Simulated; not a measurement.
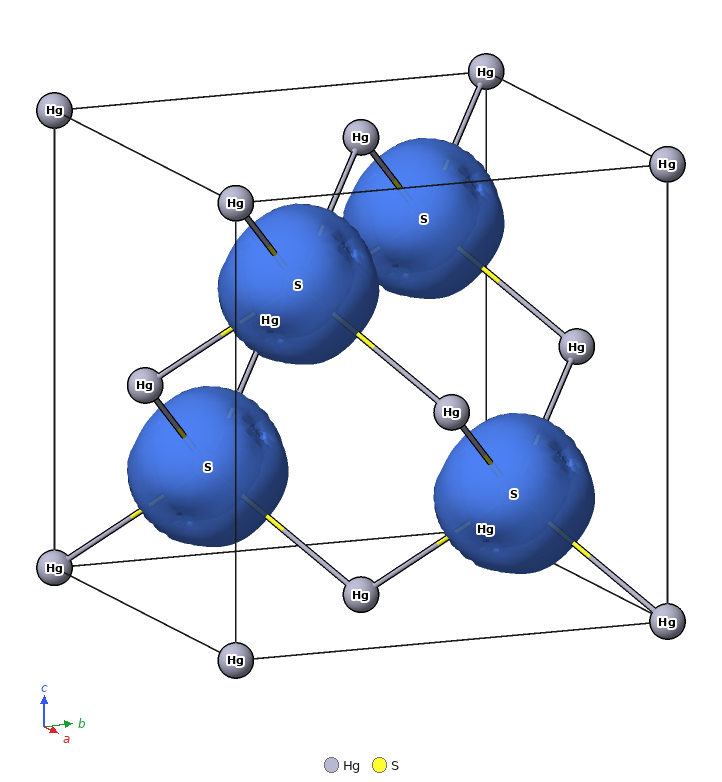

*HgS. Isosurface of the ELF at 0.8 (blue), seen slightly off an axis. Core shells and regions of very low density are left out. Sticks mark near contacts.*

Space group F-43m.

All numbers below come from an electronic-structure code, Kohn-Sham DFT of a periodic cell, r2SCAN0, spin-orbit coupling, built-in PAW.

```cif
data_structure
_symmetry_space_group_name_H-M 'P 1'
_symmetry_Int_Tables_number 1
_cell_length_a 5.8517
_cell_length_b 5.8517
_cell_length_c 5.8517
_cell_angle_alpha 90.000
_cell_angle_beta 90.000
_cell_angle_gamma 90.000
_cell_volume 200.38
loop_
_atom_site_label
_atom_site_type_symbol
_atom_site_fract_x
_atom_site_fract_y
_atom_site_fract_z
_atom_site_occupancy
Hg1 Hg 0.50000 0.50000 0.00000 1
Hg2 Hg 0.00000 0.50000 0.50000 1
Hg3 Hg 0.00000 0.00000 0.00000 1
Hg4 Hg 0.50000 0.00000 0.50000 1
S1 S 0.75000 0.75000 0.25000 1
S2 S 0.25000 0.75000 0.75000 1
S3 S 0.25000 0.25000 0.25000 1
S4 S 0.75000 0.25000 0.75000 1
```

**What do the ELF domains correspond to?**

The surface consists of four regions wrapped around S (the valence shell of each), counted in one cell of 8 atoms. Regions shared between cells count once.

Values along the shortest contacts:
Hg–S (2.53 Å): the ELF peaks at about 0.90 in the valence shell of S, 0.8 Å from its nucleus, and drops to about 0.20 between the two atoms.

**Metal or insulator at this level of theory?**

It is gapped, with a Kohn–Sham gap of 1.2 eV on the k-point mesh, an upper bound to the gap of this method.

The r2SCAN0 single point with spin-orbit coupling behind this (2 atoms in its input) needed 80 s on one thread of AMD EPYC 9R45 (Zen 5), with a peak memory of 1.8 GiB. Launch command: `dft run input.yaml --threads 1 --pin off --max-ram 2560MiB --backend cpu --events-out ev --progress --plain --runs-dir out`. The host was shared, so the time is rough. The program was a development build.
